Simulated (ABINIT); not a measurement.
## Run report: Be, optical-spectrum calculation (part 2 of 2)

Be (1 atom in the cell); Kohn-Sham DFT of a periodic cell, WC, PseudoDojo NC SR PBEsol v0.4.1 standard, no spin polarisation (ABINIT 10.8.3); cutoff 1034.03 eV, 20×20×20 k-mesh, fermi-dirac of 0.2 eV. The structure derives from a Materials Project entry.

**What the program printed, continued**
```
 ------------------------------------------------
 Atom  Sphere_radius  Integrated_density
    1        2.00000          3.24290261
================================================================================

 ----iterations are completed or convergence reached----

 Mean square residual over all n,k,spin=   81.055E-06; max=  27.023E-03
 reduced coordinates (array xred) for    1 atoms
       0.000000000000      0.000000000000      0.000000000000
 rms dE/dt=  0.0000E+00; max dE/dt=  0.0000E+00; dE/dt below (all hartree)
    1       0.000000000000      0.000000000000      0.000000000000

 cartesian coordinates (angstrom) at end:
    1      0.00000000000000     0.00000000000000     0.00000000000000

 cartesian forces (hartree/bohr) at end:
    1     -0.00000000000000    -0.00000000000000    -0.00000000000000
 frms,max,avg= 0.0000000E+00 0.0000000E+00   0.000E+00  0.000E+00  0.000E+00 h/b

 cartesian forces (eV/Angstrom) at end:
    1     -0.00000000000000    -0.00000000000000    -0.00000000000000
 frms,max,avg= 0.0000000E+00 0.0000000E+00   0.000E+00  0.000E+00  0.000E+00 e/A
 length scales=  4.101592269003  4.101592269003  4.101592269003 bohr
              =  2.170469155700  2.170469155700  2.170469155700 angstroms
 Fermi (or HOMO) energy (hartree) =   0.28075   Average Vxc (hartree)=  -0.40935
 Eigenvalues (hartree) for nkpt= 440  k points:
 kpt#   1, nband=  6, wtk=  0.00050, kpt= -0.0125 -0.0125  0.0375 (reduced coord)
  -3.40394   -0.16498    0.98940    0.99363    0.99363    1.39529
      occupation numbers for kpt#   1
   2.00000    2.00000    0.00000    0.00000    0.00000    0.00000
 prteigrs : prtvol=0 or 1, do not print more k-points.

--- !EnergyTerms
iteration_state     : {dtset: 1, }
comment             : Components of total free energy in Hartree
kinetic             :  8.70616950598519E+00
hartree             :  2.08910813862255E+00
xc                  : -2.41805623578484E+00
Ewald energy        : -6.14720998250034E+00
psp_core            :  2.90897302968920E-01
local_psp           : -6.24190435413074E+00
non_local_psp       : -1.01804102431135E+01
internal            : -1.39014058679527E+01
'-kT*entropy'       : -7.69831854621006E-04
total_energy        : -1.39021756998074E+01
total_energy_eV     : -3.78297472626949E+02
band_energy         : -6.67169927418296E+00
...

 Cartesian components of stress tensor (hartree/bohr^3)
  sigma(1 1)=  6.23894427E-05  sigma(3 2)=  0.00000000E+00
  sigma(2 2)=  6.23894427E-05  sigma(3 1)=  0.00000000E+00
  sigma(3 3)=  6.23894427E-05  sigma(2 1)=  0.00000000E+00

-Cartesian components of stress tensor (GPa)         [Pressure= -1.8356E+00 GPa]
- sigma(1 1)=  1.83556078E+00  sigma(3 2)=  0.00000000E+00
- sigma(2 2)=  1.83556078E+00  sigma(3 1)=  0.00000000E+00
- sigma(3 3)=  1.83556078E+00  sigma(2 1)=  0.00000000E+00

================================================================================
== DATASET  2 ==================================================================

--- !DatasetInfo
iteration_state: {dtset: 2, }
dimensions: {natom: 1, nkpt: 440, mband: 12, nsppol: 1, nspinor: 1, nspden: 1, mpw: 610, }
cutoff_energies: {ecut:  38.0, pawecutdg:  -1.0, }
electrons: {nelect:   4.00000000E+00, charge:   0.00000000E+00, occopt:   3.00000000E+00, tsmear:   7.34986444E-03, }
meta: {optdriver: 0, ionmov: 0, optcell: 0, iscf: -3, paral_kgb: 0, }
...

 mkfilename : getden/=0, take file _DEN from output of DATASET   1.

 Exchange-correlation functional for the present dataset will be:
  GGA: Wu Cohen functional - ixc=23
  Z. Wu and R. E. Cohen, PRB 73, 235116 (2006)

 Real(R)+Recip(G) space primitive vectors, cartesian coordinates (Bohr,Bohr^-1):
 R(1)= -2.3680554  2.3680554  2.3680554  G(1)=  0.0000000  0.2111437  0.2111437
 R(2)=  2.3680554 -2.3680554  2.3680554  G(2)=  0.2111437  0.0000000  0.2111437
 R(3)=  2.3680554  2.3680554 -2.3680554  G(3)=  0.2111437  0.2111437  0.0000000
 Unit cell volume ucvol=  5.3117248E+01 bohr^3
 Angles (23,13,12)=  1.09471221E+02  1.09471221E+02  1.09471221E+02 degrees

 getcut: wavevector=  0.0000  0.0000  0.0000  ngfft=  24  24  24
         ecut(hartree)=     38.000   => boxcut(ratio)=   2.10864
--------------------------------------------------------------------------------

================================================================================

--- !BeginCycle
iteration_state: {dtset: 2, }
solver: {iscf: -3, nstep: 120, nline: 1, wfoptalg: 0, }
tolerances: {tolwfr: 1.00E-12, }
...

     iter   Etot(hartree)      deltaE(h)  residm     vres2
 Non-SCF case, kpt    1 ( -0.01250 -0.01250  0.03750), residuals and eigenvalues=
  3.49E-13  5.51E-13  2.46E-13  1.68E-13  1.40E-13  3.41E-13  5.76E-13  8.97E-13
  1.77E-13  2.32E-09  1.49E-08  5.88E-13
 -3.4039E+00 -1.6498E-01  9.8940E-01  9.9363E-01  9.9363E-01  1.3952E+00
  1.3952E+00  1.4249E+00  1.4811E+00  1.4811E+00  1.5404E+00  1.5926E+00
 prteigrs : prtvol=0 or 1, do not print more k-points.

--- !ResultsGS
iteration_state: {dtset: 2, }
comment   : Summary of ground state results
lattice_vectors:
- [ -2.3680554,   2.3680554,   2.3680554, ]
- [  2.3680554,  -2.3680554,   2.3680554, ]
- [  2.3680554,   2.3680554,  -2.3680554, ]
lattice_lengths: [   4.10159,    4.10159,    4.10159, ]
lattice_angles: [109.471, 109.471, 109.471, ] # degrees, (23, 13, 12)
lattice_volume:   5.3117248E+01
convergence: {deltae:  0.000E+00, res2:  0.000E+00, residm:  9.984E-13, diffor:  0.000E+00, }
etotal    :  -1.39021757E+01
entropy   :   0.00000000E+00
fermie    :   2.80754304E-01
cartesian_stress_tensor: null
pressure_GPa: null
xred      :
- [  0.0000E+00,   0.0000E+00,   0.0000E+00, Be]
cartesian_forces: null
force_length_stats: {min: null, max: null, mean: null, }
...

 Integrated electronic density in atomic spheres:
 ------------------------------------------------
 Atom  Sphere_radius  Integrated_density
    1        2.00000          3.24290262
================================================================================

 ----iterations are completed or convergence reached----

 Mean square residual over all n,k,spin=   37.344E-14; max=  99.835E-14
 reduced coordinates (array xred) for    1 atoms
       0.000000000000      0.000000000000      0.000000000000

 cartesian coordinates (angstrom) at end:
    1      0.00000000000000     0.00000000000000     0.00000000000000
 length scales=  4.101592269003  4.101592269003  4.101592269003 bohr
              =  2.170469155700  2.170469155700  2.170469155700 angstroms
 Eigenvalues (hartree) for nkpt= 440  k points:
 kpt#   1, nband= 12, wtk=  0.00050, kpt= -0.0125 -0.0125  0.0375 (reduced coord)
  -3.40394   -0.16498    0.98940    0.99363    0.99363    1.39524    1.39524    1.42491
   1.48113    1.48113    1.54045    1.59265
      occupation numbers for kpt#   1
   2.00000    2.00000    0.00000    0.00000    0.00000    0.00000    0.00000    0.00000
   0.00000    0.00000    0.00000    0.00000
 prteigrs : prtvol=0 or 1, do not print more k-points.

--- !EnergyTerms
iteration_state     : {dtset: 2, }
comment             : Components of total free energy in Hartree
kinetic             :  8.70616922544979E+00
hartree             :  2.08910813862255E+00
xc                  : -2.41805623578484E+00
Ewald energy        : -6.14720998250034E+00
psp_core            :  2.90897302968920E-01
local_psp           : -6.24190435413074E+00
non_local_psp       : -1.01804100187584E+01
internal            : -1.39014059241331E+01
'-kT*entropy'       : -7.69831854161638E-04
total_energy        : -1.39021757559872E+01
...

--- !EnergyTermsDC
iteration_state     : {dtset: 2, }
comment             : '"Double-counting" decomposition of free energy'
band_energy         : -6.67169926228111E+00
Ewald energy        : -6.14720998250034E+00
psp_core            :  2.90897302968920E-01
xc_dc               : -1.37339392614057E+00
internal            : -1.39014058679531E+01
'-kT*entropy'       : -7.69831854161638E-04
total_energy_dc     : -1.39021756998073E+01
...

================================================================================
== DATASET  3 ==================================================================

--- !DatasetInfo
iteration_state: {dtset: 3, }
dimensions: {natom: 1, nkpt: 440, mband: 8, nsppol: 1, nspinor: 1, nspden: 1, mpw: 610, }
cutoff_energies: {ecut:  38.0, pawecutdg:  -1.0, }
electrons: {nelect:   4.00000000E+00, charge:   0.00000000E+00, occopt:   3.00000000E+00, tsmear:   7.34986444E-03, }
meta: {optdriver: 8, wfk_task: 7, }
...

 mkfilename : getwfk/=0, take file _WFK from output of DATASET   2.

 Exchange-correlation functional for the present dataset will be:
  GGA: Wu Cohen functional - ixc=23
  Z. Wu and R. E. Cohen, PRB 73, 235116 (2006)

--------------------------------------------------------------------------------

 Computation of velocity matrix elements (DDK)

 Parameters extracted from the Abinit header:
    ecut:     38.0
    nkpt:    16000
    mband:   12
    nsppol:  1
    nspinor: 1
    useylm:  0
    inclvkb: 2
    bmin: 1, bmax: 12
    Computing diagonal and off-diagonal matrix elements
    Between band index bmin: 1, bmax: 12

== END DATASET(S) ==============================================================
================================================================================

 -outvars: echo values of variables after computation  --------
            acell      4.1015922690E+00  4.1015922690E+00  4.1015922690E+00 Bohr
           etotal1    -1.3902175700E+01
           etotal2    -1.3902175700E+01
           etotal3     0.0000000000E+00
            fcart1    -0.0000000000E+00 -0.0000000000E+00 -0.0000000000E+00
            fcart3     0.0000000000E+00  0.0000000000E+00  0.0000000000E+00
            rprim     -5.7735026920E-01  5.7735026920E-01  5.7735026920E-01
                       5.7735026920E-01 -5.7735026920E-01  5.7735026920E-01
                       5.7735026920E-01  5.7735026920E-01 -5.7735026920E-01
           strten1     6.2389442693E-05  6.2389442693E-05  6.2389442693E-05
                       0.0000000000E+00  0.0000000000E+00  0.0000000000E+00
           strten3     0.0000000000E+00  0.0000000000E+00  0.0000000000E+00
                       0.0000000000E+00  0.0000000000E+00  0.0000000000E+00
 Calculation completed.
```

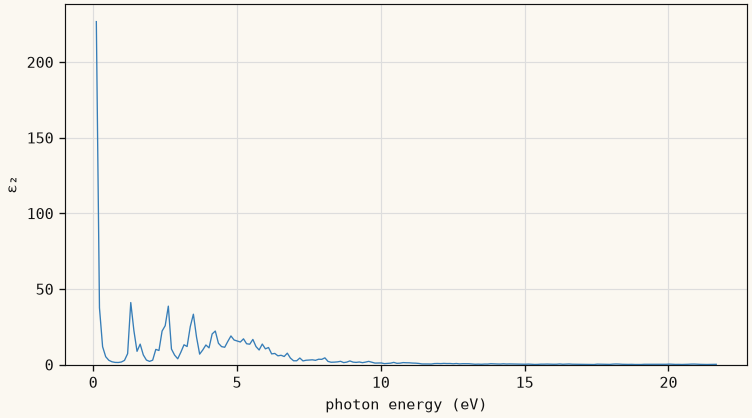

**Figure 1.** Imaginary part of the dielectric function (first component that the program prints). The highest peak, 226.7, lies at 0.11 eV.

The run was set up as follows.

**Input file**
```
ndtset 3

pp_dirpath "./"
pseudos "Be.upf"

acell 2.1704691557 2.1704691557 2.1704691557 Angstrom
rprim
    -0.5773502692     0.5773502692     0.5773502692
     0.5773502692    -0.5773502692     0.5773502692
     0.5773502692     0.5773502692    -0.5773502692
ntypat 1
znucl 4
natom 1
typat 1
xred
            0.0            0.0            0.0

ecut 38.0

ngkpt 20 20 20
nshiftk 2
shiftk
     0.2500000000     0.2500000000     0.2500000000
    -0.2500000000    -0.2500000000    -0.2500000000
istwfk *1

ixc 23

occopt 3
tsmear 0.2 eV

nstep 80
nline 1

iomode 3
prteig 0
prtebands 0

nband1 6
tolvrs1 1.0e-12
prtden1 1
prtwf1 0
kptopt1 1

iscf2 -3
getden2 1
nband2 12
nbdbuf2 4
tolwfr2 1.0e-12
nstep2 120
prtden2 0
kptopt2 1

optdriver3 8
wfk_task3 "wfk_optics_fullbz"
getwfk3 2
nband3 8
kptopt3 1
prtevk3 1
inclvkb3 2
```

**File optic.abi**
```
&FILES
 ddkfile_1 = 'runo_DS3_1_EVK.nc',
 ddkfile_2 = 'runo_DS3_2_EVK.nc',
 ddkfile_3 = 'runo_DS3_3_EVK.nc',
 wfkfile = 'runo_DS3_WFK.nc'
/
&PARAMETERS
 broadening = 0.001837,
 domega = 0.002,
 maxomega = 0.8,
 scissor = 0.000000,
 tolerance = 0.002
/
&COMPUTATIONS
 num_lin_comp = 1,
 lin_comp = 11,
 num_nonlin_comp = 0
/
```

Command:
```bash
abinit run.abi > log 2>&1
optic optic.abi > optic.log 2>&1
```

**Summary**

```tsv
quantity	value
outcome	converged
space group (tolerance 0.01 Å)	Im-3m (229)
electrons treated	4
free energy	−378.2975 eV
Fermi energy of the self-consistent step	7.640 eV
pressure	−1.84 GPa
largest force (length of the vector)	under 0.001 eV/Å
hardware	1 thread of Arm Neoverse V1, 24 GiB of memory available, shared host
```

**Notes**

Settings chosen away from the usual ones: nline set to 1. Points of doubt noted for this run: cutoff too low for stress; no intraband term.
